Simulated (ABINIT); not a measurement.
Geometry relaxation, with input and output: TiSi (part 1 of 3)

The run: geometry relaxation of TiSi (Amm2, 2 atoms in the cell). Method and program: Kohn-Sham DFT of a periodic cell, PBE with D2, JTH PAW PBE v2.0, no spin polarisation (ABINIT 10.8.3).

The structure derives from a Materials Project entry.

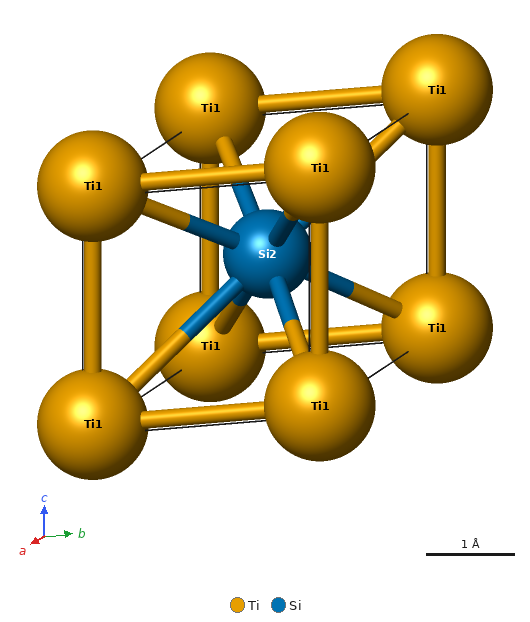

The structure as given in the input (ball-and-stick view of the cell of the calculation, seen slightly off an axis; atoms are numbered from 1 in the order of the input). An atom can appear more than once, as a periodic image.

Key numbers

```tsv
quantity	value
outcome	converged
space group (tolerance 0.01 Å)	Amm2 (38) → Cmmm (65)
electrons treated	16
free energy	−1706.0421 eV
Fermi energy	9.496 eV
gap on the k-point mesh	none (metallic)
pressure	0.00 GPa
final volume	28.78 Å³
largest force (length of the vector) at the end	0.001 eV/Å
final cell	a = 3.786 Å, b = 2.776 Å, c = 2.776 Å, α = 80.51°, β = 90.00°, γ = 90.00°
hardware	1 thread of Arm Neoverse V1, 24 GiB of memory available, shared host
wall time	3.4 min
peak memory	0.13 GiB
```

Input
```
# Pseudopotentials
pp_dirpath "./"
pseudos "Ti.GGA_PBE-JTH.xml, Si.GGA_PBE-JTH.xml"

# Structure
acell 3.798949 2.8002737365 2.8002737365 Angstrom
rprim
     1.0000000000     0.0000000000     0.0000000000
     0.0000000000     0.6451858533     0.7640256637
     0.0000000000    -0.6451858533     0.7640256637
ntypat 2
znucl 22 14
natom 2
typat 1 2
xred
     0.0000000000     0.0448360000     0.0448360000
     0.5000000000     0.5566640000     0.5566640000
chkprim 0
chksymtnons 0
tolsym 1.0e-6

# Plane-wave basis
ecut 15.0
pawecutdg 30.0
pawxcdev 0

# k points
kptopt 1
ngkpt 7 10 10
nshiftk 1
shiftk 0.0 0.0 0.0

# Exchange and correlation
ixc 11
vdw_xc 5

# Bands and occupations
nband 12
occopt 3
tsmear 0.00183747

# SCF cycle
nstep 100
tolvrs 1.0e-9

# Output
iomode 3
prtwf 0
prtden 0
prteig 0
prtebands 0
enunit 2

# Relaxation
ionmov 22
ntime 60
tolmxf 0.0002
optcell 2
dilatmx 1.08
ecutsm 0.5
```

Command:
```bash
abinit run.abi > log 2>&1
```

The program's output
```
.Version 10.8.3 of ABINIT
 Symmetries : space group Am m 2 (# 38); Bravais oC (1-face-center ortho.)
================================================================================
 Values of the parameters that define the memory need of the present run
     intxc =       0    ionmov =      22      iscf =      17    lmnmax =      18
     lnmax =       6     mgfft =      30  mpssoang =       3    mqgrid =    3001
     natom =       2  nloc_mem =       2    nspden =       1   nspinor =       1
    nsppol =       1      nsym =       4    n1xccc =       1    ntypat =       2
    occopt =       3   xclevel =       2
       mpw =         716          nfft =       12000          nkpt =         124
 PAW method is used; the additional fine FFT grid is defined by:
   mgfftf=        40    nfftf =     36000
================================================================================
================================================================================

--------------------------------------------------------------------------------
------------- Echo of variables that govern the present computation ------------
--------------------------------------------------------------------------------
 -outvars: echo values of preprocessed input variables --------
            acell      7.1789731763E+00  5.2917504396E+00  5.2917504396E+00 Bohr
              amu      4.78800000E+01  2.80855000E+01
          chkprim           0
      chksymtnons           0
          dilatmx      1.08000000E+00
             ecut      1.50000000E+01 Hartree
           ecutsm      5.00000000E-01 Hartree
           enunit           2
           ionmov          22
                       outvar_i_n : Printing only first  50 k-points.
              ixc          11
                       outvar_i_n : Printing only first  50 k-points.
         kptrlatt        7    0    0      0   10    0      0    0   10
          kptrlen      5.02528122E+01
            natom           2
            nband          12
            ngfft          30      20      20
          ngfftdg          40      30      30
             nkpt         124
            nstep         100
             nsym           4
            ntime          60
           ntypat           2
                       prtocc : prtvol=0, do not print more k-points.
           occopt           3
          optcell           2
        pawecutdg      3.00000000E+01 Hartree
         pawxcdev           0
           prtden           0
        prtebands           0
           prteig           0
            prtwf           0
            rprim      1.0000000000E+00  0.0000000000E+00  0.0000000000E+00
                       0.0000000000E+00  6.4518585330E-01  7.6402566370E-01
                       0.0000000000E+00 -6.4518585330E-01  7.6402566370E-01
          spgroup          38
           tolmxf      2.00000000E-04
           tolsym      1.00000000E-06
           tolvrs      1.00000000E-09
           tsmear      1.83747000E-03 Hartree
            typat      1  2
           useylm           1
           vdw_xc           5
                       outvars : Printing only first  50 k-points.
           xangst      0.0000000000E+00 -5.0671155238E-18  1.9185154024E-01
                       1.8994745000E+00  3.4913000401E-17  2.3819441028E+00
            xcart      0.0000000000E+00 -9.5754605884E-18  3.6254686788E-01
                       3.5894865881E+00  6.5976008991E-17  4.5012220016E+00
             xred      0.0000000000E+00  4.4836000000E-02  4.4836000000E-02
                       5.0000000000E-01  5.5666400000E-01  5.5666400000E-01
            znucl       22.00000   14.00000

================================================================================

 chkinp: Checking input parameters for consistency.

================================================================================
== DATASET  1 ==================================================================

--- !DatasetInfo
iteration_state: {dtset: 1, }
dimensions: {natom: 2, nkpt: 124, mband: 12, nsppol: 1, nspinor: 1, nspden: 1, mpw: 716, }
cutoff_energies: {ecut:  15.0, pawecutdg:  30.0, }
electrons: {nelect:   1.60000000E+01, charge:   0.00000000E+00, occopt:   3.00000000E+00, tsmear:   1.83747000E-03, }
meta: {optdriver: 0, ionmov: 22, optcell: 2, iscf: 17, paral_kgb: 0, }
...

 Exchange-correlation functional for the present dataset will be:
  GGA: Perdew-Burke-Ernzerhof functional - ixc=11
  J.P.Perdew, K.Burke, M.Ernzerhof, PRL 77, 3865 (1996)

 Real(R)+Recip(G) space primitive vectors, cartesian coordinates (Bohr,Bohr^-1):
 R(1)=  7.1789732  0.0000000  0.0000000  G(1)=  0.1392957  0.0000000  0.0000000
 R(2)=  0.0000000  3.4141625  4.0430331  G(2)=  0.0000000  0.1464488  0.1236695
 R(3)=  0.0000000 -3.4141625  4.0430331  G(3)=  0.0000000 -0.1464488  0.1236695
 Unit cell volume ucvol=  1.9819095E+02 bohr^3
 Angles (23,13,12)=  8.03592231E+01  9.00000000E+01  9.00000000E+01 degrees

 Coarse grid specifications (used for wave-functions):

 getcut: wavevector=  0.0000  0.0000  0.0000  ngfft=  30  20  20
         ecut(hartree)=     17.496   => boxcut(ratio)=   2.00832

 Fine grid specifications (used for densities):

 getcut: wavevector=  0.0000  0.0000  0.0000  ngfft=  40  30  30
         ecut(hartree)=     34.992   => boxcut(ratio)=   2.09242

--- Pseudopotential description ------------------------------------------------
- pspini: atom type   1  psp file is ./Ti.GGA_PBE-JTH.xml
 Pseudopotential format is: paw10
 basis_size (lnmax)=  6 (lmn_size= 18), orbitals=   0   0   1   1   2   2
 Spheres core radius: rc_sph= 2.30802695
 Shapefunction is BESSEL type: shapef(r,l)=aa(1,l)*jl(q(1,l)*r)+aa(2,l)*jl(q(2,l)*r)
 Radius for shape functions =  2.01037111
 Compensation charge density is not taken into account in XC energy/potential

- pspini: atom type   2  psp file is ./Si.GGA_PBE-JTH.xml
 Pseudopotential format is: paw10
 basis_size (lnmax)=  4 (lmn_size=  8), orbitals=   0   0   1   1
 Spheres core radius: rc_sph= 1.90944987
 Shapefunction is BESSEL type: shapef(r,l)=aa(1,l)*jl(q(1,l)*r)+aa(2,l)*jl(q(2,l)*r)
 Radius for shape functions =  1.60149249
 Compensation charge density is not taken into account in XC energy/potential

   4.83644973E+02                                ecore*ucvol(ha*bohr**3)
--------------------------------------------------------------------------------

================================================================================

=== [ionmov=22] Limited-memory Broyden-Fletcher-Goldfarb-Shanno method
================================================================================

--- Iteration: ( 1/60) Internal Cycle: (1/1)
--------------------------------------------------------------------------------

---SELF-CONSISTENT-FIELD CONVERGENCE--------------------------------------------

--- !BeginCycle
iteration_state: {dtset: 1, itime: 1, icycle: 1, }
solver: {iscf: 17, nstep: 100, nline: 4, wfoptalg: 10, }
tolerances: {tolvrs: 1.00E-09, }
...

     iter   Etot(hartree)      deltaE(h)  residm     nres2
 ETOT  1  -61.668951623276    -6.167E+01 5.601E+00 6.117E+00
 ETOT  2  -62.696573160430    -1.028E+00 2.250E-01 7.006E-01
 ETOT  3  -62.694527601972     2.046E-03 1.321E-01 1.139E-01
 ETOT  4  -62.695233880730    -7.063E-04 2.171E-02 1.031E-01
 ETOT  5  -62.695170407015     6.347E-05 9.530E-03 3.286E-03
 ETOT  6  -62.695445351700    -2.749E-04 8.738E-03 1.260E-03
 ETOT  7  -62.695565024140    -1.197E-04 4.078E-03 1.123E-03
 ETOT  8  -62.695618580495    -5.356E-05 3.249E-03 7.755E-05
 ETOT  9  -62.695653032908    -3.445E-05 1.727E-03 4.403E-05
 ETOT 10  -62.695670426754    -1.739E-05 8.881E-04 2.870E-05
 ETOT 11  -62.695680426288    -1.000E-05 3.341E-04 1.582E-05
 ETOT 12  -62.695686483315    -6.057E-06 2.671E-04 4.122E-06
 ETOT 13  -62.695690246991    -3.764E-06 3.230E-04 5.804E-06
 ETOT 14  -62.695692654955    -2.408E-06 1.007E-04 8.507E-08
 ETOT 15  -62.695694223845    -1.569E-06 2.241E-04 4.156E-06
 ETOT 16  -62.695695269044    -1.045E-06 7.166E-05 3.445E-07
 ETOT 17  -62.695695975347    -7.063E-07 1.478E-04 3.204E-06
 ETOT 18  -62.695696459225    -4.839E-07 7.839E-05 8.635E-07
 ETOT 19  -62.695696794886    -3.357E-07 7.759E-05 2.541E-06
 ETOT 20  -62.695697028823    -2.339E-07 5.785E-05 1.034E-06
 ETOT 21  -62.695697194086    -1.653E-07 5.856E-05 1.596E-06
 ETOT 22  -62.695697312660    -1.186E-07 4.879E-05 1.113E-06
 ETOT 23  -62.695697396941    -8.428E-08 4.542E-05 1.624E-06
 ETOT 24  -62.695697458602    -6.166E-08 4.228E-05 1.610E-06
 ETOT 25  -62.695697503777    -4.517E-08 4.593E-05 2.650E-06
 ETOT 26  -62.695697535482    -3.170E-08 3.313E-05 2.313E-06
 ETOT 27  -62.695697552755    -1.727E-08 4.707E-05 5.170E-07
 ETOT 28  -62.695697568589    -1.583E-08 1.710E-05 1.974E-06
 ETOT 29  -62.695697583237    -1.465E-08 4.791E-05 3.985E-06
 ETOT 30  -62.695697589759    -6.522E-09 8.085E-06 1.277E-06
 ETOT 31  -62.695697608575    -1.882E-08 4.909E-05 1.270E-05
 ETOT 32  -62.695697614380    -5.805E-09 7.160E-06 1.364E-05
 ETOT 33  -62.695697615180    -8.007E-10 4.788E-05 1.037E-05
 ETOT 34  -62.695697606347     8.833E-09 8.334E-06 1.565E-07
 ETOT 35  -62.695697608348    -2.001E-09 4.672E-05 7.411E-09
 ETOT 36  -62.695697609781    -1.433E-09 7.274E-06 4.158E-10

 At SCF step   36       nres2   =  4.16E-10 < tolvrs=  1.00E-09 =>converged.

 Cartesian components of stress tensor (hartree/bohr^3)
  sigma(1 1)=  8.24883816E-05  sigma(3 2)=  0.00000000E+00
  sigma(2 2)=  9.05254486E-05  sigma(3 1)=  0.00000000E+00
  sigma(3 3)=  7.18781961E-05  sigma(2 1)=  0.00000000E+00

--- !ResultsGS
iteration_state: {dtset: 1, itime: 1, icycle: 1, }
comment   : Summary of ground state results
lattice_vectors:
- [  7.1789732,   0.0000000,   0.0000000, ]
- [  0.0000000,   3.4141625,   4.0430331, ]
- [  0.0000000,  -3.4141625,   4.0430331, ]
lattice_lengths: [   7.17897,    5.29175,    5.29175, ]
lattice_angles: [ 80.359,  90.000,  90.000, ] # degrees, (23, 13, 12)
lattice_volume:   1.9819095E+02
convergence: {deltae: -1.433E-09, res2:  4.158E-10, residm:  7.274E-06, diffor: null, }
etotal    :  -6.26956976E+01
entropy   :   0.00000000E+00
fermie    :   3.40391674E-01
cartesian_stress_tensor: # hartree/bohr^3
- [  8.24883816E-05,   0.00000000E+00,   0.00000000E+00, ]
- [  0.00000000E+00,   9.05254486E-05,   0.00000000E+00, ]
- [  0.00000000E+00,   0.00000000E+00,   7.18781961E-05, ]
pressure_GPa:  -2.4017E+00
xred      :
- [  0.0000E+00,   4.4836E-02,   4.4836E-02, Ti]
- [  5.0000E-01,   5.5666E-01,   5.5666E-01, Si]
cartesian_forces: # hartree/bohr
- [ -0.00000000E+00,   1.37015785E-20,   5.08955525E-04, ]
- [ -0.00000000E+00,  -1.37015785E-20,  -5.08955525E-04, ]
force_length_stats: {min:   5.08955525E-04, max:   5.08955525E-04, mean:   5.08955525E-04, }
...

 Integrated electronic density in atomic spheres:
 ------------------------------------------------
 Atom  Sphere_radius  Integrated_density
    1        2.30803         10.28413545
    2        1.90945          1.51383059

---OUTPUT-----------------------------------------------------------------------

 Cartesian coordinates (xcart) [bohr]
  0.00000000000000E+00 -9.57546058835798E-18  3.62546867884105E-01
  3.58948658814562E+00  6.59760089908509E-17  4.50122200160223E+00
 Reduced coordinates (xred)
  0.00000000000000E+00  4.48360000000000E-02  4.48360000000000E-02
  5.00000000000000E-01  5.56664000000000E-01  5.56664000000000E-01
 Cartesian forces (fcart) [Ha/bohr]; max,rms= 5.08956E-04 2.93846E-04 (free atoms)
 -0.00000000000000E+00  1.37015784926516E-20  5.08955524859996E-04
 -0.00000000000000E+00 -1.37015784926516E-20 -5.08955524859996E-04
 Gradient of E wrt nuclear positions in reduced coordinates (gred)
 -0.00000000000000E+00 -2.05772405466927E-03 -2.05772405466927E-03
  0.00000000000000E+00  2.05772405466927E-03  2.05772405466927E-03
 Scale of Primitive Cell (acell) [bohr]
  7.17897317629124E+00  5.29175043955745E+00  5.29175043955745E+00
 Real space primitive translations (rprimd) [bohr]
  7.17897317629124E+00  0.00000000000000E+00  0.00000000000000E+00
  0.00000000000000E+00  3.41416252279653E+00  4.04303314171765E+00
  0.00000000000000E+00 -3.41416252279653E+00  4.04303314171765E+00
 Unitary Cell Volume (ucvol) [Bohr^3]=  1.98190949564925E+02
 Angles (23,13,12)= [degrees]
  8.03592230773818E+01  9.00000000000000E+01  9.00000000000000E+01
 Lengths [Bohr]
  7.17897317629124E+00  5.29175043979737E+00  5.29175043979737E+00
 Stress tensor in cartesian coordinates (strten) [Ha/bohr^3]
  8.24883816140237E-05  0.00000000000000E+00  0.00000000000000E+00
  0.00000000000000E+00  9.05254485712732E-05  0.00000000000000E+00
  0.00000000000000E+00  0.00000000000000E+00  7.18781960650002E-05
 Total energy (etotal) [Ha]= -6.26956976097810E+01

--- Iteration: ( 2/60) Internal Cycle: (1/1)
--------------------------------------------------------------------------------

---SELF-CONSISTENT-FIELD CONVERGENCE--------------------------------------------
```
